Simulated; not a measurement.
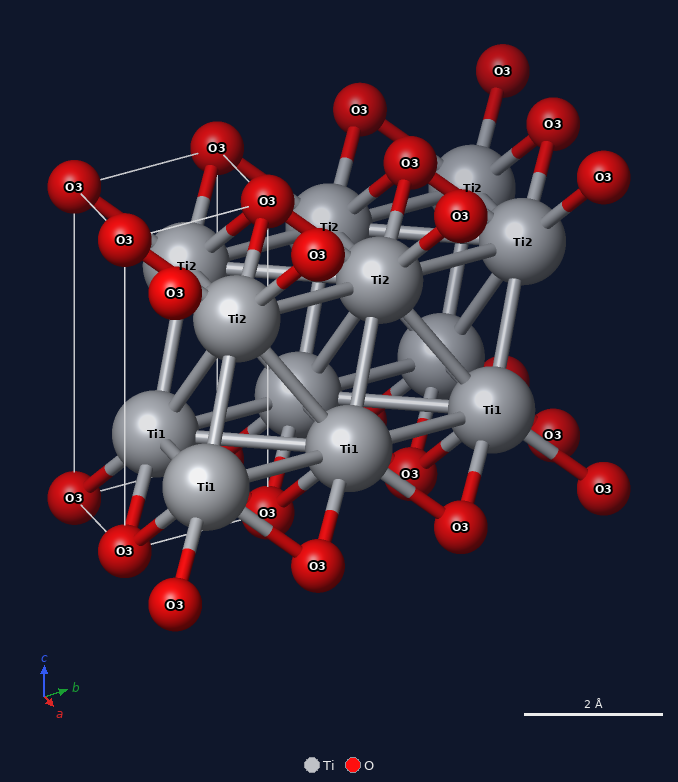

The input geometry of the first run (ball-and-stick view of the cell of the calculation, repeated 2 × 3 × 1, seen slightly off an axis; atoms are numbered from 1 in the order of the input). An atom can appear more than once, as a periodic image.

## Ti2O: a changed input and its effect

System: Ti2O (P-3m1, 3 atoms in the cell).
Method of the first run: DFT r2SCAN, scalar-relativistic, plane waves, PAW, no spin polarisation.

The structure derives from an entry of the Crystallography Open Database. Text and figures count atoms from 1; the logs count them from 0 in places.

Input file, the first run:
```yaml
crystal:
  lattice:
    - [2.9193980238, 0.0, 0.0]
    - [-1.4596990119, 2.5282728524, 0.0]
    - [0.0, 0.0, 4.713]
  atoms:
    - { symbol: Ti, position: [0.6666666667, 0.3333333333, 0.27874] }
    - { symbol: Ti, position: [0.3333333333, 0.6666666667, 0.72126] }
    - { symbol: O, position: [0.0, 0.0, 0.0] }
basis:
  ecutwfc: 500
kpoints:
  mp_grid: { grid: [18, 18, 10] }
hamiltonian:
  xc: r2scan
scf:
  occupations: { method: gaussian, width: 0.1 }
output:
  forces: true
  stress: true
  eigenvalues: true
  populations: true
```

Command:
```bash
dft run input.yaml --threads 1 --pin off --max-ram 2560MiB --backend cpu --events-out ev --progress --plain --runs-dir out
```

Hardware: 1 thread of Arm Neoverse V2, 24 GiB of memory available, shared host.

Output, shortened to warnings, some set-up lines, iterations and results (the first run):
```
Basis set: ecut = 500 eV, 881 PW (Γ), exchange–correlation on 96×96×144 points (64 copies of the dense FFT grid, shifted against one another)
Symmetry: 12 space group operations
k-points: 330 of 3240
Initial density: superposition of atomic densities (neutral atoms: chi_scale 0, normalization atom), corrected by the library's trained network
[...]
SCF iter   1: F=—  HF=-5580.480939 eV  |F-HF|=—  |Δ(HF+E_count)|=         —  Δρ=2.06e-2  dr2=1.42e-1  dr2_τ=1.09e-1  ethr=1.77e-3  ⟨swp⟩=4.2  Hψ=23718  notcnv=0
SCF iter   2: F=—  HF=-5580.606585 eV  |F-HF|=—  |Δ(HF+E_count)|=   1.26e-1  Δρ=8.76e-3  dr2=2.76e-2  dr2_τ=2.09e-3  ethr=4.73e-4  ⟨swp⟩=2.0  Hψ=12539  notcnv=0  defer=1
SCF iter   3: F=—  HF=-5580.607054 eV  |F-HF|=—  |Δ(HF+E_count)|=   4.69e-4  Δρ=3.50e-3  dr2=5.96e-3  dr2_τ=4.22e-4  ethr=9.20e-5  ⟨swp⟩=2.0  Hψ=10877  notcnv=0  defer=1
SCF iter   4: F=—  HF=-5580.606663 eV  |F-HF|=—  |Δ(HF+E_count)|=   3.91e-4  Δρ=2.64e-3  dr2=2.15e-3  dr2_τ=2.49e-4  ethr=1.99e-5  ⟨swp⟩=2.0  Hψ=9697  notcnv=0  defer=1
SCF iter   5: F=—  HF=-5580.606476 eV  |F-HF|=—  |Δ(HF+E_count)|=   1.87e-4  Δρ=8.14e-4  dr2=2.66e-4  dr2_τ=1.77e-5  ethr=7.18e-6  ⟨swp⟩=1.3  Hψ=9009  notcnv=0
SCF iter   6: F=—  HF=-5580.606473 eV  |F-HF|=—  |Δ(HF+E_count)|=   2.47e-6  Δρ=2.73e-4  dr2=2.15e-5  dr2_τ=1.13e-6  ethr=8.88e-7  ⟨swp⟩=2.2  Hψ=8534  notcnv=0
SCF iter   7: F=—  HF=-5580.606483 eV  |F-HF|=—  |Δ(HF+E_count)|=   9.43e-6  Δρ=4.15e-5  dr2=6.68e-7  dr2_τ=6.09e-8  ethr=7.18e-8  ⟨swp⟩=2.4  Hψ=9925  notcnv=0
SCF iter   8: F=-5580.606483 eV  HF=-5580.606483 eV  |F-HF|=1.14e-8  |Δ(HF+E_count)|=   1.02e-7  Δρ=6.80e-6  dr2=1.92e-8  dr2_τ=7.25e-10  ethr=3.33e-10  ⟨swp⟩=5.6  Hψ=25797  …
SCF 1 converged in 8 iterations: F = -5580.606483 eV  dr2 = 1.92e-8
SCF converged after 8 iterations
Free energy (F): -5580.606483 eV
Harris-Foulkes:  -5580.606483 eV  (|F-HF|=1.14e-8)
Internal energy: -5580.602558 eV  (E = F + TS)
E sigma→0 (E₀):  -5580.604520 eV
Entropy (-TS):   -0.003925 eV (-1.308 meV/atom)
Fermi energy:    16.282128 eV
--- Per-component energies (eV) ---
  E_band       = -266.084507
  E_kinetic    = 728.536708
  E_local      = -1662.684047  (includes V_loc(G=0)·N_el)
  E_nonlocal   = 61.305741
  E_hartree    = 677.435775
  E_xc         = -262.485890
  E_vxc        = -375.484729  (∫ρ·V_xc dr)
  E_paw        = -2273.816645  (= ΣΔE_a)
  E_vpaw       = -397.520309  (= ΣTr[D̂ρ^β])
  E_aug_tail   = 0.001199  (compensation charges beyond the density's cutoff)
  E_vtau       = 24.887577  (kinetic-family band-sum trace: ∫τ·v_τ [+ j·A + Jᵃ·Aᵃ] dr)
  E_ewald      = -2848.356544
  E_core_change = -0.538855  (= ΣΔE_core)
  E_smearing   = -0.003925  (= −TS)
  E_closure    = -0.000000  (closes the sum)
  Σ components = -5580.606483   (vs F -5580.606483, Δ=0.00e0)
--- Forces (eV/Å), atoms counted from 1 ---
  atom   1  Ti    -0.00000000     0.00000000    -1.04885175
  atom   2  Ti     0.00000000    -0.00000000     1.04885175
  atom   3  O     -0.00000000    -0.00000000     0.00000000
  max |Σ_I F_I| component: 1.85e-17 eV/Å
--- Stress (GPa, compression-positive) ---
        6.418082      -0.000000      -0.000000
       -0.000000       6.418082      -0.000000
       -0.000000       0.000000      14.219932
  P = ⅓ Tr σ = 9.0187 GPa (90.187 kbar)
--- Löwdin populations: 3 sites ---
  site symbol       q [e]
     0     Ti     11.4869
     1     Ti     11.4869
     2      O      6.7701
  spilling = 0.008537 (of n_electrons = 30.000000)
```

For the second run the input was changed thus:
```diff
-    - { symbol: Ti, position: [0.6666666667, 0.3333333333, 0.27874] }
-    - { symbol: Ti, position: [0.3333333333, 0.6666666667, 0.72126] }
+    - { symbol: Ti, position: [0.6666666667, 0.3333333333, 0.27874], spin: 1.0 }
+    - { symbol: Ti, position: [0.3333333333, 0.6666666667, 0.72126], spin: 1.0 }
-  mp_grid: { grid: [18, 18, 10] }
+  mp_grid: { grid: [6, 6, 4] }
+magnetization:
+  spin_polarized: true
```

Predict how the results change.

With the same functional and potentials, the second run lies 3.3 meV per atom higher (other lines of the input change too). The largest force goes from 1.049 to 0.937 eV/Å. With spin allowed, the absolute moment of the cell comes to 0.00 μB. The SCF takes 17 iterations against 8. The irreducible k-points go from 330 to 24. On the same kind of shared host the second run took about 0.36 times as long. The two runs start from different initial densities, which also moves the count.

Output, shortened to warnings, some set-up lines, iterations and results (the second run):
```
WARN: the starting moments were not kept: the SCF closed with an absolute magnetisation of 6.9e-6 μB, where they sum to 2 μB in size (2 sites). That is at most 0.1 of that sum. Measured as dr2_m measures the in/out step, that magnetisation stands 8.3e-12 eV from none, at or under the dr2_threshold of 1.0e-7 eV: it is no larger than a step whose dr2_m would equal this threshold. The system may …
Basis set: ecut = 500 eV, 881 PW (Γ), exchange–correlation on 96×96×144 points (64 copies of the dense FFT grid, shifted against one another)
Symmetry: 12 space group operations
k-points: 24 of 144
Initial density: superposition of atomic densities (chi_scale 0.1, normalization cell, long waves kept (reshape's long-wave potential 0.13 eV rms))
[...]
SCF iter   1: F=—  HF=-5582.521645 eV  |F-HF|=—  |Δ(HF+E_count)|=         —  Δρ=8.88e-2 (↑8.88e-2 ↓8.21e-2)  dr2=1.72e1  dr2_τ=8.09e-2  dr2_m=4.74e-1  M=0.504 μB ∫|m|=0.765 …
SCF iter   2: F=—  HF=-5581.503314 eV  |F-HF|=—  |Δ(HF+E_count)|=    1.02e0  Δρ=4.81e-2 (↑4.81e-2 ↓4.36e-2)  dr2=6.97e0  dr2_τ=2.54e-2  dr2_m=2.33e-1  M=0.393 μB ∫|m|=0.602 …
SCF iter   3: F=—  HF=-5580.467531 eV  |F-HF|=—  |Δ(HF+E_count)|=    1.04e0  Δρ=1.96e-2 (↑1.96e-2 ↓1.88e-2)  dr2=5.81e-1  dr2_τ=8.95e-3  dr2_m=3.26e-2  M=0.242 μB ∫|m|=0.357 …
SCF iter   4: F=—  HF=-5580.506659 eV  |F-HF|=—  |Δ(HF+E_count)|=   3.91e-2  Δρ=1.04e-2 (↑1.04e-2 ↓9.49e-3)  dr2=6.54e-2  dr2_τ=1.56e-3  dr2_m=3.96e-3  M=0.168 μB ∫|m|=0.236 …
SCF iter   5: F=—  HF=-5580.592885 eV  |F-HF|=—  |Δ(HF+E_count)|=         —  Δρ=4.90e-3 (↑4.90e-3 ↓4.82e-3)  dr2=6.80e-3  dr2_τ=3.82e-4  dr2_m=4.58e-3  M=0.022 μB ∫|m|=0.067 …
[... 8 lines ...]
SCF iter  14: F=—  HF=-5580.596528 eV  |F-HF|=—  |Δ(HF+E_count)|=   3.98e-8  Δρ=5.35e-6 (↑4.47e-6 ↓5.35e-6)  dr2=1.34e-9  dr2_τ=1.42e-10  dr2_m=7.15e-9  M=-0.000 μB …
SCF iter  15: F=—  HF=-5580.596528 eV  |F-HF|=—  |Δ(HF+E_count)|=   2.33e-8  Δρ=1.70e-6 (↑1.70e-6 ↓1.61e-6)  dr2=4.84e-10  dr2_τ=2.50e-11  dr2_m=5.28e-10  M=-0.000 μB …
SCF iter  16: F=—  HF=-5580.596528 eV  |F-HF|=—  |Δ(HF+E_count)|=   3.38e-9  Δρ=5.17e-7 (↑5.17e-7 ↓4.92e-7)  dr2=2.65e-11  dr2_τ=2.47e-12  dr2_m=6.38e-11  M=-0.000 μB …
SCF iter  17: F=-5580.596528 eV  HF=-5580.596528 eV  |F-HF|=1.96e-10  |Δ(HF+E_count)|=  4.55e-12  Δρ=1.38e-7 (↑1.31e-7 ↓1.38e-7)  dr2=5.61e-13  dr2_τ=4.42e-13  dr2_m=5.45e-12 …
SCF 1 converged in 17 iterations: F = -5580.596528 eV  dr2 = 5.61e-13
WARN: the starting moments were not kept: the SCF closed with an absolute magnetisation of 6.9e-6 μB, where they sum to 2 μB in size (2 sites). That is at most 0.1 of that sum. Measured as dr2_m measures the in/out step, that magnetisation stands 8.3e-12 eV from none, at or under the dr2_threshold …
this state was not tested for a lower state beside it, because the mixer in use, unlike msr1, does not test its closes by its own steps (another_mixer; see scf.mixing.algorithm and scf.lower_state_search)
SCF converged after 17 iterations
Magnetization: -0.0000 μB (15.0000 up, 15.0000 down)
Absolute magnetization: 0.0000 μB (∫|ρ↑−ρ↓|, with the PAW one-centre terms)
Spin contamination: 0.0000 ħ² per cell (⟨S²⟩ above its minimum at these occupations)
Per-site moments (μB) at R_I (Å): [(-1.313228733536013e-6, 0.8815129394801346), (-1.3132287334576705e-6, 0.8815129394801346), (-5.353584407714627e-7, 0.8815129394801346)]
Free energy (F): -5580.596528 eV
Harris-Foulkes:  -5580.596528 eV  (|F-HF|=1.96e-10)
Internal energy: -5580.591278 eV  (E = F + TS)
E sigma→0 (E₀):  -5580.593903 eV
Entropy (-TS):   -0.005250 eV (-1.750 meV/atom)
Fermi energy:    16.388878 eV
--- Per-component energies (eV) ---
  E_band       = -266.047593
  E_kinetic    = 728.558889
[...]
```

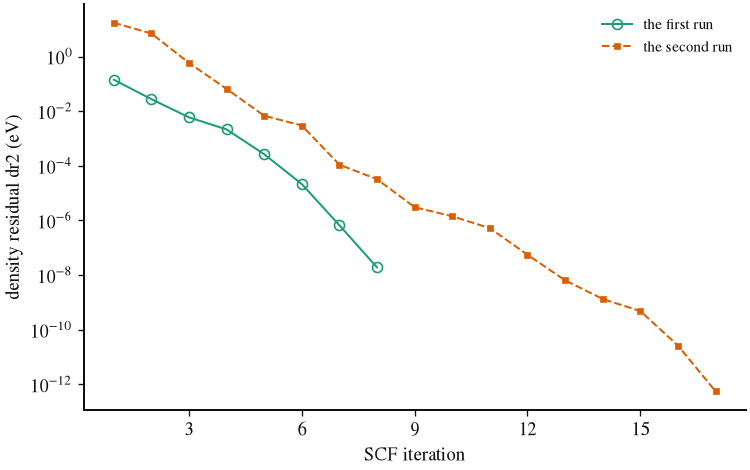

Convergence of the two runs: density residual dr2 against the SCF iteration. The first run takes 8 iterations in all, and the second run takes 17.

The two runs side by side:

| quantity | the first run | the second run |
| --- | --- | --- |
| outcome | converged | converged |
| free energy per atom (eV) | −1860.2022 | −1860.1988 |
| energy per atom, smearing taken to zero (eV) | −1860.2015 | −1860.1980 |
| gap on the mesh (eV) | 0.00 | 0.00 |
| pressure (GPa) | 9.02 | 9.10 |
| largest force (eV/Å) | 1.049 | 0.937 |
| SCF iterations | 8 | 17 |
| irreducible k-points | 330 | 24 |
| plane waves at Γ | 881 | 881 |
| net moment of the cell (μB) | – | 0.00 |
| absolute moment of the cell (μB) | – | 0.00 |
| wall time (shared host) | 27 s | 9.7 s |

For the second run: The electronic state found may not be the lowest one. Warnings: some starting moments were not kept; the state was not tested for a lower one.
